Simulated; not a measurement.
```
CELL_PARAMETERS angstrom
4.95194 0.00000 0.00000
-2.47597 4.28851 0.00000
0.00000 -0.00001 16.36643
ATOMIC_POSITIONS crystal
Lu 0.00000 0.00000 0.00000
Lu 0.66667 0.33333 0.33333
Lu 0.33333 0.66667 0.66667
Lu 0.00000 0.00000 0.50000
Lu 0.33333 0.66667 0.16667
Lu 0.66667 0.33333 0.83333
O 0.71985 0.00000 0.25000
O 0.38651 0.33333 0.58333
O 0.05318 0.66667 0.91667
O 0.00000 0.71985 0.25000
O 0.66667 0.05318 0.58333
O 0.33333 0.38651 0.91667
O 0.28015 0.28015 0.25000
O 0.94682 0.61349 0.58333
O 0.61349 0.94682 0.91667
O 0.28015 0.00000 0.75000
O 0.94682 0.33333 0.08333
O 0.61349 0.66667 0.41667
O 0.00000 0.28015 0.75000
O 0.66667 0.61349 0.08333
O 0.33333 0.94682 0.41667
O 0.38651 0.05318 0.08333
O 0.05318 0.38651 0.41667
O 0.71985 0.71985 0.75000
B 0.00000 0.00000 0.25000
B 0.66667 0.33333 0.58333
B 0.33333 0.66667 0.91667
B 0.00000 0.00000 0.75000
B 0.66667 0.33333 0.08333
B 0.33333 0.66667 0.41667
```

Space group R-3c.

Computed with an electronic-structure code, DFT, PAW plane waves, PBE.

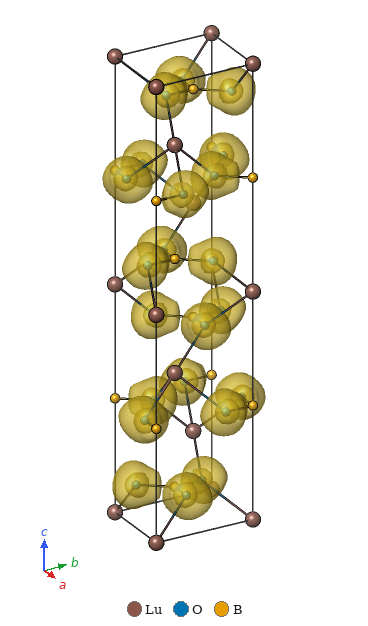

LuBO3. Isosurface of the ELF at 0.75 (yellow), seen slightly off an axis. Core shells and regions of very low density are left out. Sticks mark near contacts.

> Where are the electrons localised?

The ELF exceeds this value in 18 regions on O in which the atom's valence shell and bonds are merged, counted in one cell of 30 atoms. Regions shared between cells count once.

Values along some short contacts:
B–O (1.39 Å): the ELF peaks at about 0.90 between the atoms, as expected for a polar covalent bond. Lu–O (2.26 Å): the ELF peaks at about 0.85 in the valence shell of O, 0.6 Å from its nucleus, and drops to about 0.10 between the two atoms: no shared electron pair shows on this line.

> What Bader charges does the calculation give?

Electrons move from Lu and B towards O. Bader charges: Lu +2.25, O −1.53 and B +2.34 e.

> Does the calculation make it a metal, or give it a gap?

It is gapped, with a Kohn–Sham gap of 5.1 eV at the computed k-points (the band edges may lie off the mesh, which would make the gap smaller).

The run behind this (10 atoms in its input) needed 60 s (wall time) on 2 threads (processor not recorded). Launch command: `dft run input.yaml --threads 2 --pin off --max-ram 3584MiB --backend cpu --events-out ev --progress --plain --runs-dir out`. The program was a development build.
